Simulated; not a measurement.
**Run report: Zn$_{16}$HO$_{16}$, geometry relaxation (part 1 of 6)**

Zn$_{16}$HO$_{16}$ (slab, 33 atoms in the cell), computed with DFT PBE+D3(BJ), scalar-relativistic, plane waves, PAW, spin-polarised.

The structure derives from an entry of the Crystallography Open Database. The input holds or restrains some coordinates. Figures and captions count atoms from 1; the log counts them from 0 in places.

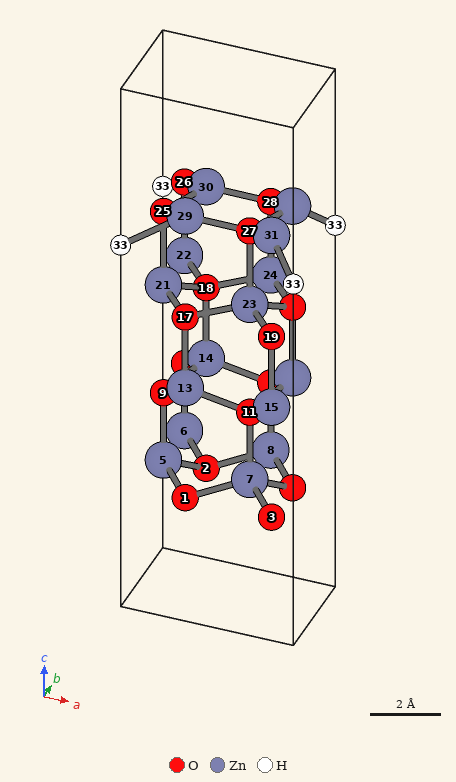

Figure 1. The starting structure (ball-and-stick view of the cell of the calculation, with the vacuum cut short, seen slightly off an axis; atoms are numbered from 1 in the order of the input). An atom can appear more than once, as a periodic image.

### The input
```yaml
crystal:
  lattice:
    - [6.5097053315, 0.0, 0.0]
    - [-3.2548526657, 5.6375701882, 0.0]
    - [0.0, 0.0, 27.5208324564]
  atoms:
    - { symbol: O, position: [0.3333333333, 0.1666666667, 0.3088569364] }
    - { symbol: O, position: [0.3333333333, 0.6666666667, 0.3088569364] }
    - { symbol: O, position: [0.8333333333, 0.1666666667, 0.3088569364] }
    - { symbol: O, position: [0.8333333333, 0.6666666667, 0.3088569364] }
    - { symbol: Zn, position: [0.1666666667, 0.3333333333, 0.3319900317] }
    - { symbol: Zn, position: [0.1666666667, 0.8333333333, 0.3319900317] }
    - { symbol: Zn, position: [0.6666666667, 0.3333333333, 0.3319900317] }
    - { symbol: Zn, position: [0.6666666667, 0.8333333333, 0.3319900317] }
    - { symbol: O, position: [0.1666666667, 0.3333333333, 0.4043505402] }
    - { symbol: O, position: [0.1666666667, 0.8333333333, 0.4043505402] }
    - { symbol: O, position: [0.6666666667, 0.3333333333, 0.4043505402] }
    - { symbol: O, position: [0.6666666667, 0.8333333333, 0.4043505402] }
    - { symbol: Zn, position: [0.3333333333, 0.1666666667, 0.4274836356] }
    - { symbol: Zn, position: [0.3333333333, 0.6666666667, 0.4274836356] }
    - { symbol: Zn, position: [0.8333333333, 0.1666666667, 0.4274836356] }
    - { symbol: Zn, position: [0.8333333333, 0.6666666667, 0.4274836356] }
    - { symbol: O, position: [0.3333333333, 0.1666666667, 0.5035485623] }
    - { symbol: O, position: [0.3333333333, 0.6666666667, 0.5035485623] }
    - { symbol: O, position: [0.8333333333, 0.1666666667, 0.5035485623] }
    - { symbol: O, position: [0.8333333333, 0.6666666667, 0.5035485623] }
    - { symbol: Zn, position: [0.1666666667, 0.3333333333, 0.5207667039] }
    - { symbol: Zn, position: [0.1666666667, 0.8333333333, 0.5207667039] }
    - { symbol: Zn, position: [0.6666666667, 0.3333333333, 0.5207667039] }
    - { symbol: Zn, position: [0.6666666667, 0.8333333333, 0.5207667039] }
    - { symbol: O, position: [0.1666666667, 0.3333333333, 0.5998190244] }
    - { symbol: O, position: [0.1666666667, 0.8333333333, 0.5998190244] }
    - { symbol: O, position: [0.6666666667, 0.3333333333, 0.5998190244] }
    - { symbol: O, position: [0.6666666667, 0.8333333333, 0.5998190244] }
    - { symbol: Zn, position: [0.3333333333, 0.1666666667, 0.6125017656] }
    - { symbol: Zn, position: [0.3333333333, 0.6666666667, 0.6125017656] }
    - { symbol: Zn, position: [0.8333333333, 0.1666666667, 0.6125017656] }
    - { symbol: Zn, position: [0.8333333333, 0.6666666667, 0.6125017656] }
    - { symbol: H, position: [1.0, 1.0, 0.5776190998], spin: 1.0 }
basis:
  ecutwfc: 420
kpoints:
  mp_grid: { grid: [6, 6, 1] }
hamiltonian:
  xc: pbe
  dispersion: d3bj
scf:
  occupations: { method: gaussian, width: 0.05 }
output:
  forces: true
  eigenvalues: true
  populations: true
  write_density: true
  write_potential: true
  elf: true
  volumetric_format: npy
magnetization:
  spin_polarized: true
relax:
  adjacent_minimum: "off"
  f_tol: 0.03
  max_steps: 70
  constraints: [{ sites: [0, 1, 2, 3, 4, 5, 6, 7, 8, 9, 10, 11, 12, 13, 14, 15] }]
efield:
  axis: 3
  dipole_correction: true
```

Hardware: 8 threads of Intel Xeon @ 2.50GHz (Skylake/Cascade Lake), 64 GiB of memory available, shared host.

Launch command:
```bash
dft run input.yaml --threads 8 --pin off --max-ram 22528MiB --backend cpu --events-out ev --progress --plain --runs-dir out
```

### The program's output
```
Engine: dft, x86_64-unknown-linux-gnu
Pseudopotentials: kind: paw
Pseudopotential: O, paw, valence charge 6, recommended cutoff 420 eV (normal), O.paw
Pseudopotential: Zn, paw, valence charge 12, recommended cutoff 420 eV (normal), Zn.paw
Pseudopotential: H, paw, valence charge 1, recommended cutoff 420 eV (normal), H.paw
Functional definition: PBE
  parameter kappa = 0.804
  parameter beta = 0.06672455060314922
  exchange = pbe_x(kappa = kappa, mu = beta*pi^2/3)
  correlation = pbe_c(beta = beta)
Crystal: 33 atoms, lattice volume = 1009.985 Å³
Basis set: ecut = 420 eV, 19711 PW (Γ), exchange–correlation on 90×90×384 points (8 copies of the dense FFT grid, shifted against one another)
Bands: 178, of which v1, the nominal top of the filled ones, is band 145 counted from 1 (144 counted from 0)
Symmetry: 6 space group operations
k-points: 7 of 36 (time reversal used)
Non-local potential: O, projectors of the file, l = 0: 2, l = 1: 2, l = 2: 1
Non-local potential: Zn, projectors of the file, l = 0: 2, l = 1: 2, l = 2: 3, l = 3: 1
Non-local potential: H, projectors of the file, l = 0: 2, l = 1: 1
PAW form: soft (Blöchl's): semilocal exchange-correlation on the pseudo side does not see the compensation charge
PAW one-centre angular grid: O, 110 points (default); XC on 64 Gauss nodes
PAW one-centre angular grid: Zn, 590 points (default); XC on 64 Gauss nodes
PAW one-centre angular grid: H, 110 points (default); XC on 64 Gauss nodes
Initial density: superposition of atomic densities (neutral atoms: chi_scale 0, normalization atom)
Starting moments: Σ|m| = 1 μB on 1 of 33 sites
Initial wavefunctions: pseudopotential atomic-orbital guess
Functional: x = pbe(κ = 0.804, μ = 0.2195149727645171), c = pbe(β = 0.06672455060314922)
```

The PBE+D3(BJ) relaxation behind this (33 atoms in its input) took 22 min on 8 threads of Intel Xeon Platinum 8259CL (Skylake/Cascade Lake). The machine was shared with other jobs. The program was a development build.
